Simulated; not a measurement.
**Geometry relaxation of W13Se28 (charge −1) (part 3 of 3)**

W13Se28 (defect cell, 41 atoms in the cell, total charge −1); DFT PBE+D3(BJ), scalar-relativistic, plane waves, PAW, spin-polarised; cutoff 420 eV, 2×2×2 k-mesh, Gaussian smearing of 0.01 eV, collinear spins. The structure derives from a Materials Project entry. It belongs to a series of runs on one base structure; here: W vacancy (site d), charge -1, atoms relaxed at the host's cell, started again with a moment of 3 μB.

File populations.tsv, continued
```
10	W	0_6S	-	0.304282	0.304383
10	W	1_5P	-	2.998248	2.998239
10	W	2_5D	-	2.528611	2.527933
11	W	0_5S	-	0.989696	0.989694
11	W	0_6S	-	0.304008	0.303988
11	W	1_5P	-	2.998234	2.998229
11	W	2_5D	-	2.527886	2.525578
12	W	0_5S	-	0.989732	0.989731
12	W	0_6S	-	0.304214	0.304153
12	W	1_5P	-	2.998242	2.998240
12	W	2_5D	-	2.532169	2.524162
13	Se	0_4S	-	0.934796	0.933121
13	Se	1_4P	-	2.223702	2.116217
13	Se	2_3D	-	4.999928	4.999929
14	Se	0_4S	-	0.934796	0.933121
14	Se	1_4P	-	2.223702	2.116217
14	Se	2_3D	-	4.999928	4.999929
15	Se	0_4S	-	0.916357	0.915889
15	Se	1_4P	-	2.135889	2.130052
15	Se	2_3D	-	4.999910	4.999908
16	Se	0_4S	-	0.916357	0.915889
16	Se	1_4P	-	2.135889	2.130052
16	Se	2_3D	-	4.999910	4.999908
17	Se	0_4S	-	0.918772	0.918769
17	Se	1_4P	-	2.127549	2.116867
17	Se	2_3D	-	4.999910	4.999908
18	Se	0_4S	-	0.934796	0.933121
18	Se	1_4P	-	2.223702	2.116217
18	Se	2_3D	-	4.999928	4.999929
19	Se	0_4S	-	0.916357	0.915889
19	Se	1_4P	-	2.135889	2.130052
19	Se	2_3D	-	4.999910	4.999908
20	Se	0_4S	-	0.917992	0.918077
20	Se	1_4P	-	2.123867	2.123023
20	Se	2_3D	-	4.999908	4.999908
21	Se	0_4S	-	0.917522	0.917226
21	Se	1_4P	-	2.128966	2.129151
21	Se	2_3D	-	4.999909	4.999909
22	Se	0_4S	-	0.917737	0.917525
22	Se	1_4P	-	2.127772	2.127696
22	Se	2_3D	-	4.999909	4.999909
23	Se	0_4S	-	0.917522	0.917226
23	Se	1_4P	-	2.128966	2.129151
23	Se	2_3D	-	4.999909	4.999909
24	Se	0_4S	-	0.917737	0.917525
24	Se	1_4P	-	2.127772	2.127696
24	Se	2_3D	-	4.999909	4.999909
25	Se	0_4S	-	0.917737	0.917525
25	Se	1_4P	-	2.127772	2.127696
25	Se	2_3D	-	4.999909	4.999909
26	Se	0_4S	-	0.917522	0.917226
26	Se	1_4P	-	2.128966	2.129151
26	Se	2_3D	-	4.999909	4.999909
27	Se	0_4S	-	0.934796	0.933121
27	Se	1_4P	-	2.223702	2.116217
27	Se	2_3D	-	4.999928	4.999929
28	Se	0_4S	-	0.934796	0.933121
28	Se	1_4P	-	2.223702	2.116217
28	Se	2_3D	-	4.999928	4.999929
29	Se	0_4S	-	0.916357	0.915889
29	Se	1_4P	-	2.135889	2.130052
29	Se	2_3D	-	4.999910	4.999908
30	Se	0_4S	-	0.916357	0.915889
30	Se	1_4P	-	2.135889	2.130052
30	Se	2_3D	-	4.999910	4.999908
31	Se	0_4S	-	0.918772	0.918769
31	Se	1_4P	-	2.127549	2.116867
31	Se	2_3D	-	4.999910	4.999908
32	Se	0_4S	-	0.934796	0.933121
32	Se	1_4P	-	2.223702	2.116217
32	Se	2_3D	-	4.999928	4.999929
33	Se	0_4S	-	0.916357	0.915889
33	Se	1_4P	-	2.135889	2.130052
33	Se	2_3D	-	4.999910	4.999908
34	Se	0_4S	-	0.917992	0.918077
34	Se	1_4P	-	2.123867	2.123023
34	Se	2_3D	-	4.999908	4.999908
35	Se	0_4S	-	0.917522	0.917226
35	Se	1_4P	-	2.128966	2.129151
35	Se	2_3D	-	4.999909	4.999909
36	Se	0_4S	-	0.917737	0.917525
36	Se	1_4P	-	2.127772	2.127696
36	Se	2_3D	-	4.999909	4.999909
37	Se	0_4S	-	0.917522	0.917226
37	Se	1_4P	-	2.128966	2.129151
37	Se	2_3D	-	4.999909	4.999909
38	Se	0_4S	-	0.917737	0.917525
38	Se	1_4P	-	2.127772	2.127696
38	Se	2_3D	-	4.999909	4.999909
39	Se	0_4S	-	0.917737	0.917525
39	Se	1_4P	-	2.127772	2.127696
39	Se	2_3D	-	4.999909	4.999909
40	Se	0_4S	-	0.917522	0.917226
40	Se	1_4P	-	2.128966	2.129151
40	Se	2_3D	-	4.999909	4.999909
```

Trajectory as extended XYZ (Å, eV, eV/Å), 2 frames, from step=1 to step=2
```
41
Lattice="8.1976 2.8397 0.0000 -1.6395 -8.5192 0.0000 0.0000 0.0000 -12.7928" Properties=species:S:1:pos:R:3:forces:R:3 step=1 energy=-288160.26004
W     4.9501   -4.6911   -9.5946   -0.0090   0.0182   0.0000
W     3.3176   -1.9047   -9.5946   -0.0127   0.0016   0.0000
W     0.0204   -7.6208   -9.5946    0.0202  -0.0012   0.0000
W     6.5488   -1.8540   -9.5946    0.0049  -0.0118   0.0000
W     4.8893    0.9190   -9.5946    0.0077   0.0102   0.0000
W    -0.0520   -1.8867   -9.5946   -0.0112  -0.0169   0.0000
W    -0.0014   -3.7837   -3.1982    0.0075  -0.0055   0.0000
W     3.2820   -3.7865   -3.1982   -0.0085  -0.0038   0.0000
W     1.6388   -0.9470   -3.1982    0.0004  -0.0008   0.0000
W     6.5588   -3.7867   -3.1982    0.0005   0.0008   0.0000
W     4.9186   -0.9466   -3.1982    0.0000   0.0000   0.0000
W     1.6379   -6.6285   -3.1982    0.0010   0.0093   0.0000
W     6.5581    1.8940   -3.1982   -0.0009   0.0000   0.0000
Se    0.0138   -3.7806   -7.9473   -0.0025   0.0010   0.0014
Se    3.2771   -3.8011   -7.9473    0.0021   0.0017   0.0014
Se    1.6362   -1.0005   -7.9192    0.0127   0.0022  -0.0003
Se    6.6065   -3.7622   -7.9192   -0.0083   0.0099  -0.0003
Se    4.9186   -0.9466   -7.8877    0.0000   0.0000   0.0071
Se    1.6276   -6.6170   -7.9473    0.0004  -0.0027   0.0014
Se    6.5130    1.9230   -7.9192   -0.0045  -0.0121  -0.0003
Se    1.6395   -4.7329   -1.5126    0.0000   0.0000  -0.0029
Se    4.9198   -4.7306   -1.5086    0.0010  -0.0007   0.0006
Se    3.2800   -1.8963   -1.5099   -0.0008   0.0026  -0.0007
Se    0.0013   -7.5748   -1.5086   -0.0011  -0.0005   0.0006
Se    6.5603   -1.8907   -1.5099   -0.0018  -0.0020  -0.0007
Se    4.9153    0.9473   -1.5099    0.0027  -0.0006  -0.0007
Se   -0.0026   -1.8932   -1.5086    0.0001   0.0012   0.0006
Se    0.0138   -3.7806  -11.2419   -0.0025   0.0010  -0.0014
Se    3.2771   -3.8011  -11.2419    0.0021   0.0017  -0.0014
Se    1.6362   -1.0005  -11.2701    0.0127   0.0022   0.0003
Se    6.6065   -3.7622  -11.2701   -0.0083   0.0099   0.0003
Se    4.9186   -0.9466  -11.3015    0.0000   0.0000  -0.0071
Se    1.6276   -6.6170  -11.2419    0.0004  -0.0027  -0.0014
Se    6.5130    1.9230  -11.2701   -0.0045  -0.0121   0.0003
Se    1.6395   -4.7329   -4.8839    0.0000   0.0000   0.0029
Se    4.9198   -4.7306   -4.8878    0.0010  -0.0007  -0.0006
Se    3.2800   -1.8963   -4.8865   -0.0008   0.0026   0.0007
Se    0.0013   -7.5748   -4.8878   -0.0011  -0.0005  -0.0006
Se    6.5603   -1.8907   -4.8865   -0.0018  -0.0020   0.0007
Se    4.9153    0.9473   -4.8865    0.0027  -0.0006   0.0007
Se   -0.0026   -1.8932   -4.8878    0.0001   0.0012  -0.0006
41
Lattice="8.1976 2.8397 0.0000 -1.6395 -8.5192 0.0000 0.0000 0.0000 -12.7928" Properties=species:S:1:pos:R:3:forces:R:3 step=2 energy=-288160.26005
W     4.9501   -4.6911   -9.5946   -0.0091   0.0183   0.0000
W     3.3176   -1.9047   -9.5946   -0.0125   0.0015   0.0000
W     0.0204   -7.6208   -9.5946    0.0204  -0.0013   0.0000
W     6.5488   -1.8540   -9.5946    0.0049  -0.0116   0.0000
W     4.8893    0.9190   -9.5946    0.0076   0.0101   0.0000
W    -0.0520   -1.8867   -9.5946   -0.0113  -0.0170   0.0000
W    -0.0014   -3.7837   -3.1982    0.0075  -0.0055   0.0000
W     3.2820   -3.7865   -3.1982   -0.0085  -0.0038   0.0000
W     1.6388   -0.9470   -3.1982    0.0004  -0.0008   0.0000
W     6.5588   -3.7867   -3.1982    0.0005   0.0007   0.0000
W     4.9186   -0.9466   -3.1982    0.0000   0.0000   0.0000
W     1.6379   -6.6285   -3.1982    0.0010   0.0092   0.0000
W     6.5581    1.8940   -3.1982   -0.0008   0.0001   0.0000
Se    0.0138   -3.7806   -7.9473   -0.0025   0.0009   0.0017
Se    3.2771   -3.8011   -7.9473    0.0020   0.0017   0.0017
Se    1.6362   -1.0005   -7.9192    0.0127   0.0022   0.0001
Se    6.6065   -3.7622   -7.9192   -0.0083   0.0099   0.0001
Se    4.9186   -0.9466   -7.8877    0.0000   0.0000   0.0075
Se    1.6276   -6.6170   -7.9473    0.0004  -0.0026   0.0017
Se    6.5130    1.9230   -7.9192   -0.0044  -0.0121   0.0001
Se    1.6395   -4.7329   -1.5126    0.0000   0.0000  -0.0028
Se    4.9198   -4.7306   -1.5086    0.0010  -0.0008   0.0006
Se    3.2800   -1.8963   -1.5099   -0.0009   0.0026  -0.0006
Se    0.0013   -7.5748   -1.5086   -0.0012  -0.0005   0.0006
Se    6.5603   -1.8907   -1.5099   -0.0018  -0.0021  -0.0006
Se    4.9153    0.9473   -1.5099    0.0027  -0.0006  -0.0006
Se   -0.0026   -1.8932   -1.5086    0.0001   0.0013   0.0006
Se    0.0138   -3.7806  -11.2419   -0.0025   0.0009  -0.0017
Se    3.2771   -3.8011  -11.2419    0.0020   0.0017  -0.0017
Se    1.6362   -1.0005  -11.2701    0.0127   0.0022  -0.0001
Se    6.6065   -3.7622  -11.2701   -0.0083   0.0099  -0.0001
Se    4.9186   -0.9466  -11.3015    0.0000   0.0000  -0.0075
Se    1.6276   -6.6170  -11.2419    0.0004  -0.0026  -0.0017
Se    6.5130    1.9230  -11.2701   -0.0044  -0.0121  -0.0001
Se    1.6395   -4.7329   -4.8839    0.0000   0.0000   0.0028
Se    4.9198   -4.7306   -4.8878    0.0010  -0.0008  -0.0006
Se    3.2800   -1.8963   -4.8865   -0.0009   0.0026   0.0006
Se    0.0013   -7.5748   -4.8878   -0.0012  -0.0005  -0.0006
Se    6.5603   -1.8907   -4.8865   -0.0018  -0.0021   0.0006
Se    4.9153    0.9473   -4.8865    0.0027  -0.0006   0.0006
Se   -0.0026   -1.8932   -4.8878    0.0001   0.0013  -0.0006
```

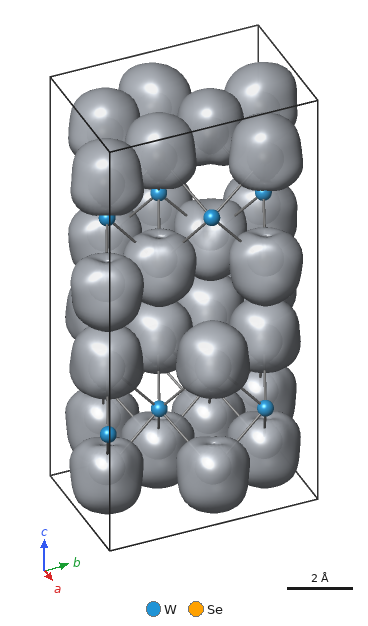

*Isosurface of the ELF at 0.65 (grey), seen slightly off an axis. Core shells and regions of very low density are left out. Sticks mark near contacts. The outline is the calculation cell.*

Along the contacts the grid gives the following. W–Se (2.51 Å): the ELF is about 0.55 at the midpoint. Core electrons are frozen (PAW), so the fields are smoothed inside the atomic spheres.

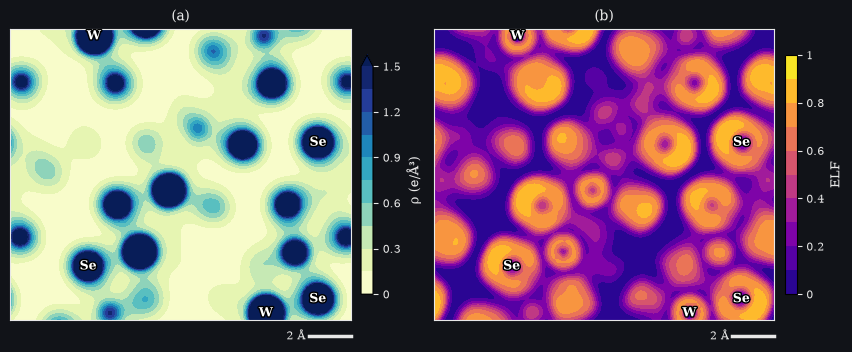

*(a) valence pseudo-density; (b) ELF on the (111) plane of the calculation cell.*

Atoms in the plane: W and Se. W–Se (2.53 Å): the density is about 0.56 e/Å³ at the midpoint; the ELF is about 0.50 at the midpoint. Away from the nuclei the density in this plane falls to 0.02 e/Å³ at its lowest. The strong features right at W lie inside the PAW spheres (semicore, d or f shells) and say nothing about bonding.

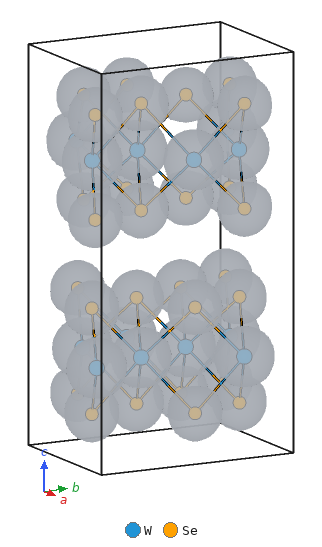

*Isosurface of the valence pseudo-density at 0.8 e/Å³ (grey), seen slightly off an axis. Sticks mark near contacts. The outline is the calculation cell.*

At this value the density breaks into separate islands; it holds about 70 % of the electrons treated as valence (semicore included). It is pinched off along the W–Se (2.51 Å) contacts. On the grid the lowest density along these lines, outside the cores, is 0.58 e/Å³ (W–Se, 2.51 Å).

The run was set up as follows.

The input
```yaml
crystal:
  lattice:
    - [8.1976014835, 2.8397324539, 0.0]
    - [-1.6395202967, -8.5191973617, 0.0]
    - [0.0, 0.0, -12.7928244327]
  atoms:
    - { symbol: W, position: [0.7649768889, 0.80564159, 0.7500020967] }
    - { symbol: W, position: [0.4815148821, 0.3840847997, 0.7500020543] }
    - { symbol: W, position: [0.19435841, 0.9593352989, 0.7500020967] }
    - { symbol: W, position: [0.9025699175, 0.5184851179, 0.7500020543] }
    - { symbol: W, position: [0.6159152003, 0.0974300825, 0.7500020543] }
    - { symbol: W, position: [0.0406647011, 0.2350231111, 0.7500020967] }
    - { symbol: W, position: [0.0949940816, 0.4757982117, 0.2499987113] }
    - { symbol: W, position: [0.5242017883, 0.6191958698, 0.2499987113] }
    - { symbol: W, position: [0.2380107602, 0.1904966162, 0.2499987238] }
    - { symbol: W, position: [0.952485856, 0.7619892398, 0.2499987238] }
    - { symbol: W, position: [0.6666666667, 0.3333333333, 0.2499986112] }
    - { symbol: W, position: [0.3808041302, 0.9050059184, 0.2499987113] }
    - { symbol: W, position: [0.8095033838, 0.047514144, 0.2499987238] }
    - { symbol: Se, position: [0.0968974671, 0.4760678182, 0.6212338846], spin: 0.5 }
    - { symbol: Se, position: [0.5239321818, 0.6208296489, 0.6212338846], spin: 0.5 }
    - { symbol: Se, position: [0.2390182703, 0.1971157476, 0.619034963] }
    - { symbol: Se, position: [0.9580974773, 0.7609817297, 0.619034963] }
    - { symbol: Se, position: [0.6666666667, 0.3333333333, 0.6165738526] }
    - { symbol: Se, position: [0.3791703511, 0.9031025329, 0.6212338846], spin: 0.5 }
    - { symbol: Se, position: [0.8028842524, 0.0419025227, 0.619034963] }
    - { symbol: Se, position: [0.3333333333, 0.6666666667, 0.1182330382] }
    - { symbol: Se, position: [0.7620068412, 0.8092935071, 0.11792476] }
    - { symbol: Se, position: [0.4763973625, 0.381390629, 0.1180289994] }
    - { symbol: Se, position: [0.1907064929, 0.952713334, 0.11792476] }
    - { symbol: Se, position: [0.9049932665, 0.5236026375, 0.1180289994] }
    - { symbol: Se, position: [0.618609371, 0.0950067335, 0.1180289994] }
    - { symbol: Se, position: [0.047286666, 0.2379931588, 0.11792476] }
    - { symbol: Se, position: [0.0968963432, 0.4760673675, 0.8787705947], spin: 0.5 }
    - { symbol: Se, position: [0.5239326325, 0.6208289757, 0.8787705947], spin: 0.5 }
    - { symbol: Se, position: [0.2390194855, 0.1971163215, 0.880969436] }
    - { symbol: Se, position: [0.958096836, 0.7609805145, 0.880969436] }
    - { symbol: Se, position: [0.6666666667, 0.3333333333, 0.8834300904] }
    - { symbol: Se, position: [0.3791710243, 0.9031036568, 0.8787705947], spin: 0.5 }
    - { symbol: Se, position: [0.8028836785, 0.041903164, 0.880969436] }
    - { symbol: Se, position: [0.3333333333, 0.6666666667, 0.381763945] }
    - { symbol: Se, position: [0.7620058375, 0.8092932424, 0.3820726954] }
    - { symbol: Se, position: [0.4763977381, 0.3813906995, 0.3819685079] }
    - { symbol: Se, position: [0.1907067576, 0.9527125951, 0.3820726954] }
    - { symbol: Se, position: [0.9049929614, 0.5236022619, 0.3819685079] }
    - { symbol: Se, position: [0.6186093005, 0.0950070386, 0.3819685079] }
    - { symbol: Se, position: [0.0472874049, 0.2379941625, 0.3820726954] }
  host:
    lattice:
      - [3.2790405934, 0.0, 0.0]
      - [-1.6395202967, 2.8397324539, 0.0]
      - [0.0, 0.0, 12.7928244327]
    atoms:
      - { symbol: W, position: [0.6666666667, 0.3333333333, 0.2500158187] }
      - { symbol: W, position: [0.3333333333, 0.6666666667, 0.7499841813] }
      - { symbol: Se, position: [0.3333333333, 0.6666666667, 0.3816757244] }
      - { symbol: Se, position: [0.6666666667, 0.3333333333, 0.881643647] }
      - { symbol: Se, position: [0.3333333333, 0.6666666667, 0.118356353] }
      - { symbol: Se, position: [0.6666666667, 0.3333333333, 0.6183242756] }
total_charge: -1
basis:
  ecutwfc: 420
  xc_grid: 2
kpoints:
  mp_grid: { grid: [2, 2, 2], shift: [0.0, 0.0, 0.0] }
hamiltonian:
  xc: pbe
  dispersion: d3bj
scf:
  occupations: { method: gaussian, width: 0.01 }
output:
  forces: true
  stress: false
  eigenvalues: true
  populations: true
  charged_corrections:
    defect_position: [0.33333333, 0.66666667, 0.74998418]
    epsilon: [[15.759, 0.0, 0.0], [0.0, 15.759, 0.0], [0.0, 0.0, 8.2223]]
  write_density: true
  write_potential: true
  elf: true
  volumetric_format: npy
magnetization:
  spin_polarized: true
relax:
  adjacent_minimum: "off"
  f_tol: 0.025
  max_steps: 45
```

Launch command:
```bash
dft run input.yaml --threads 4 --pin off --max-ram 10240MiB --backend cpu --events-out ev --progress --plain --runs-dir out
```

Results in brief

| quantity | value |
| --- | --- |
| outcome | converged |
| electrons treated | 631 |
| free energy | −288160.2601 eV |
| Fermi energy | 12.974 eV |
| gap on the k-point mesh | none (metallic) |
| net moment of the cell | 1.50 μB |
| integrated absolute moment | 1.53 μB |
| final volume | 833.85 Å³ |
| largest force (length of the vector) at the end | 0.020 eV/Å |
| hardware | 4 threads of Arm Neoverse V1, 24 GiB of memory available, shared host |
| wall time | 3.5 min (CPU time 14 min) |
| peak memory | 5.7 GiB |

Warnings of the run: the structure was made exactly symmetric. The cell is charged and computed with a neutralising background, so its energy and pressure depend on the cell and aren't those of a real crystal. Spin–orbit coupling is left out, which matters for W.
